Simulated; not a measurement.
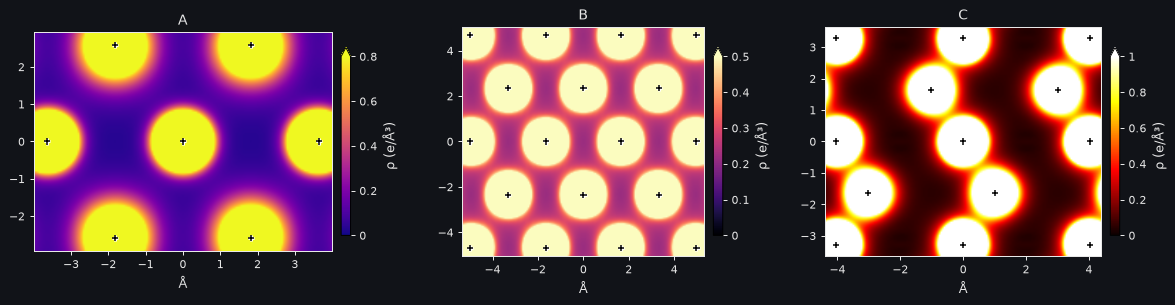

The valence pseudo-density of 3 systems, each on a plane through atoms (crosses mark nuclei in the plane).

Level of theory: DFT PBE, scalar-relativistic, plane waves, PAW.

System 1: Ta, the (110) plane of the conventional cell. Space group Im-3m; a cell that goes back to a database of computed crystals (as listed there, or changed since), not necessarily the ambient phase; computed without spin polarisation.

System 2: CuO, the (101̄) plane of the conventional cell. Space group C2/c; a cell that goes back to a database of computed crystals (as listed there, or changed since), not necessarily the ambient phase; computed pressure about 6 GPa in this cell; computed without spin polarisation.

System 3: CaSe, the (011) plane of the conventional cell. Space group Pm-3m; started from the CuAu (L1_0)_123 prototype, which need not be the ambient phase.

```yaml
crystal:
  lattice:
    - [3.64949, 0.00000, 0.00000]
    - [0.00000, 3.64949, 0.00000]
    - [0.00000, 0.00000, 3.64968]
  atoms:
    - { symbol: Ca, position: [0.50000, 0.50000, 0.50000] }
    - { symbol: Se, position: [0.00000, 0.00000, 0.00000] }
```

**Which map belongs to which system?**

Panel A is system 3, CaSe: the plane holds Ca and Se. Ca–Se (3.16 Å): the density is about 0.14 e/Å³ at the midpoint, with its minimum of 0.11 e/Å³ about 1.4 Å from Ca. Panel B is system 1, Ta: the plane holds Ta. Ta–Ta (2.87 Å): ρ at the midpoint is about 0.3 e/Å³. Panel C is system 2, CuO: the plane holds Cu and O. Cu–O (1.94 Å): the density is about 0.67 e/Å³ at the midpoint.

Wall times: PBE cell relaxation (2 runs), 6.6 to 6.7 s each; PBE single point (4 atoms), 41 s. They ran on one thread of various Intel Xeon processors. Launch command: `dft run input.yaml --threads 1 --pin off --max-ram 2560MiB --backend cpu --events-out ev --progress --plain --runs-dir out`. The times give a sense of scale, and aren't a controlled comparison. The hosts were shared, so the times are rough. The program was a development build.
